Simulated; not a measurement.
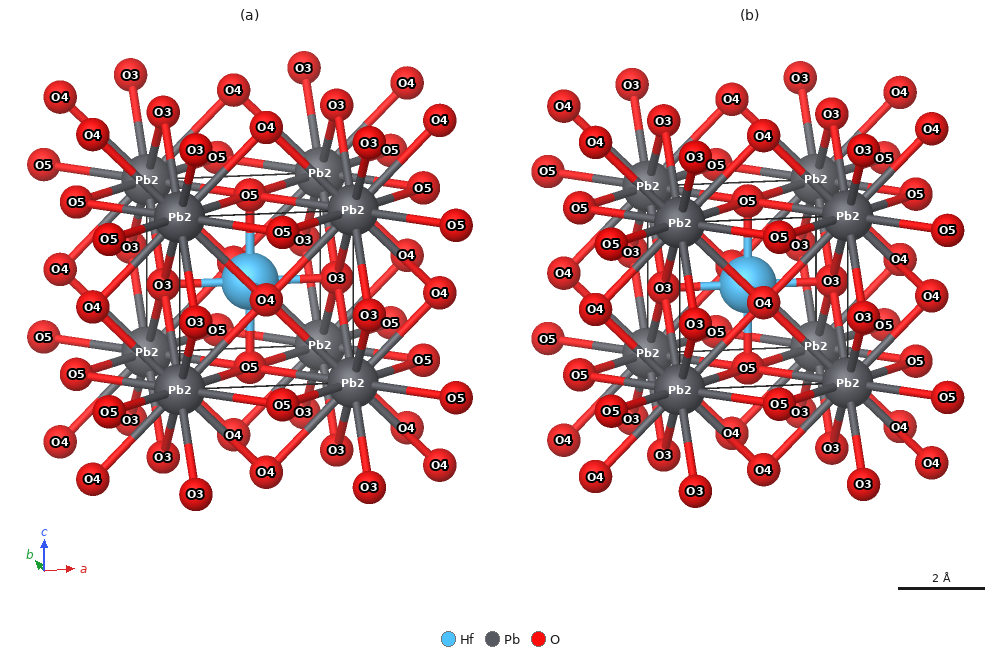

Left: a crystal of HfPbO3 (set up in Pm-3m). Right: the same structure after one change, at the same scale. A ball-and-stick model of the cell of the calculation, seen slightly off an axis.

Computed with DFT r2SCAN, scalar-relativistic, plane waves, PAW. (plane-wave cutoff 500 eV; k-point mesh 6 × 6 × 6; occupations gaussian; smearing width 0.02 eV; no spin polarisation)

> Which change leads from the left to the right?

All lengths are scaled by −3.1 % (volume −9.0 %), the atoms keeping their fractional coordinates. No relaxation follows.

> How do the computed properties respond?

Energy change: +75.0 meV per atom. The pressure goes from 0.0 to 20.6 GPa. All forces vanish by symmetry. The gap on the k-mesh: 2.91 eV before, 2.94 eV after. Among the bonded contacts that change: O–Pb 2.922 → 2.832 Å, Hf–O 2.066 → 2.002 Å. The space group stays Pm-3m (No. 221).

Wall-clock times with 5 atoms in the input: r2SCAN single point, 12 s; r2SCAN cell relaxation, 47 s. They ran on 2 threads of Intel Xeon at 2.5 GHz (Skylake/Cascade Lake). The times give a sense of scale, and aren't a controlled comparison. The hosts were shared, so the times are rough. The program was a development build.
